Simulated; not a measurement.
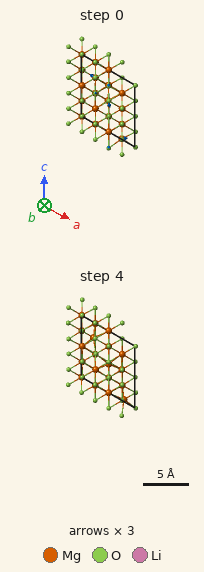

The structure of a defect cell of composition LiMg16O16 before (top) and after (bottom) a relaxation, at one scale. The blue arrows give the displacements, 3 times their true length.

A ball-and-stick model of the cell of the calculation (origin shifted), seen along the b axis.

These are results of an electronic-structure code, DFT PBE, scalar-relativistic, plane waves, PAW, not measurements.

Input file:
```yaml
crystal:
  lattice:
    - [-4.2535896552, -4.2535896552, 4.2535896552]
    - [4.2535896552, 4.2535896552, 4.2535896552]
    - [-4.2535896552, 4.2535896552, -4.2535896552]
  atoms:
    - { symbol: Mg, position: [0.75, 0.5, 0.75] }
    - { symbol: Mg, position: [0.0, 0.5, 0.5] }
    - { symbol: Mg, position: [0.75, 0.75, 0.5] }
    - { symbol: Mg, position: [0.2458690091, 0.5013259138, 0.2619438972], spin: 0.111 }
    - { symbol: Mg, position: [0.0, 0.75, 0.25] }
    - { symbol: Mg, position: [0.75, 0.0, 0.25] }
    - { symbol: Mg, position: [0.5, 0.5, 0.0] }
    - { symbol: Mg, position: [0.25, 0.75, 0.0] }
    - { symbol: Mg, position: [-0.0033705372, -0.0021072089, 0.0033221524], spin: 0.111 }
    - { symbol: Mg, position: [0.7513981256, 0.2420349063, 0.0005074523], spin: 0.111 }
    - { symbol: Mg, position: [0.5, 0.75, 0.75] }
    - { symbol: Mg, position: [0.25, 0.0, 0.75] }
    - { symbol: Mg, position: [-0.0137041437, 0.2464050021, 0.7490755143], spin: 0.111 }
    - { symbol: Mg, position: [0.5, 0.0, 0.5] }
    - { symbol: Mg, position: [0.25, 0.25, 0.5] }
    - { symbol: Mg, position: [0.5, 0.25, 0.25] }
    - { symbol: O, position: [-0.0007460343, 0.4997181359, -0.0135926199], spin: 0.111 }
    - { symbol: O, position: [0.25, 0.5, 0.75] }
    - { symbol: O, position: [0.0, 0.75, 0.75] }
    - { symbol: O, position: [0.5, 0.5, 0.5] }
    - { symbol: O, position: [0.25, 0.75, 0.5] }
    - { symbol: O, position: [0.0, 0.0, 0.5] }
    - { symbol: O, position: [0.75, 0.5, 0.25] }
    - { symbol: O, position: [0.5, 0.75, 0.25] }
    - { symbol: O, position: [0.25, 0.0, 0.25] }
    - { symbol: O, position: [-0.0010091516, 0.243361489, 0.2408458423], spin: 0.111 }
    - { symbol: O, position: [0.75, 0.75, 0.0] }
    - { symbol: O, position: [0.5, 0.0, 0.0] }
    - { symbol: O, position: [0.247848795, 0.2571409061, 0.0058379031], spin: 0.111 }
    - { symbol: O, position: [0.7457548704, -0.0066856783, 0.7428829171], spin: 0.111 }
    - { symbol: O, position: [0.5, 0.25, 0.75] }
    - { symbol: O, position: [0.75, 0.25, 0.5] }
    - { symbol: Li, position: [0.0003478532, 0.2591703175, 0.0054069296], spin: 0.111 }
  host:
    lattice:
      - [0.0, 2.1267948276, 2.1267948276]
      - [2.1267948276, 0.0, 2.1267948276]
      - [2.1267948276, 2.1267948276, 0.0]
    atoms:
      - { symbol: Mg, position: [0.0, 0.0, 0.0] }
      - { symbol: O, position: [0.5, 0.5, 0.5] }
basis:
  ecutwfc: 420
  xc_grid: 2
kpoints:
  mp_grid: { grid: [2, 2, 2], shift: [0.5, 0.5, 0.5] }
hamiltonian:
  xc: pbe
scf:
  occupations: { method: gaussian, width: 0.02 }
  lower_state_search: "off"
output:
  forces: true
  stress: false
  eigenvalues: true
  populations: true
  charged_corrections:
    defect_position: [0.0, 0.25, 0.0]
    epsilon: [[11.1919, 0.0, 0.0], [0.0, 11.1919, 0.0], [0.0, 0.0, 11.1919]]
  write_density: true
  write_potential: true
  elf: true
  volumetric_format: npy
magnetization:
  spin_polarized: true
relax:
  adjacent_minimum: "off"
  f_tol: 0.03
  max_steps: 40
```

Command:
```bash
dft run input.yaml --threads 8 --pin off --max-ram 16384MiB --backend cpu --events-out ev --progress --plain --runs-dir out
```

**Summarise the run.**

Mg13 moves most: 0.30 Å along [1 0 −3]. By element the largest moves are Mg 0.30 Å, O 0.12 Å, Li 0.06 Å. The cell doesn't change. Among the contacts that change: Mg10–Li33 1.783 → 2.100 Å, Mg13–Li33 1.825 → 2.100 Å, Mg13–O17 2.036 → 2.262 Å, Mg9–O26 2.045 → 2.263 Å. Bond angles that change, for instance: O17–Mg13–O30 95.7° → 80.8°, O17–Mg10–O26 91.6° → 80.8°, O27–Mg9–O29 178.9° → 168.4°. The energy falls by 2.729 eV per cell of the calculation in 3 accepted moves (4 points after the start). The largest force component goes from 3.6 to 0.02 eV/Å. 1 step only repeated the SCF at the same geometry.

Limits of the set-up: the k-point mesh may be coarse for a cell with partly filled bands; the periodic images lie only 7.4 Å apart, so the values are limited by the cell's size.

Time and hardware: the PBE relaxation behind this (33 atoms in its input) took 49 s of wall time on 8 threads of Arm Neoverse V2, with a peak memory of 1.9 GiB. The machine was shared with other jobs. The program was a development build.
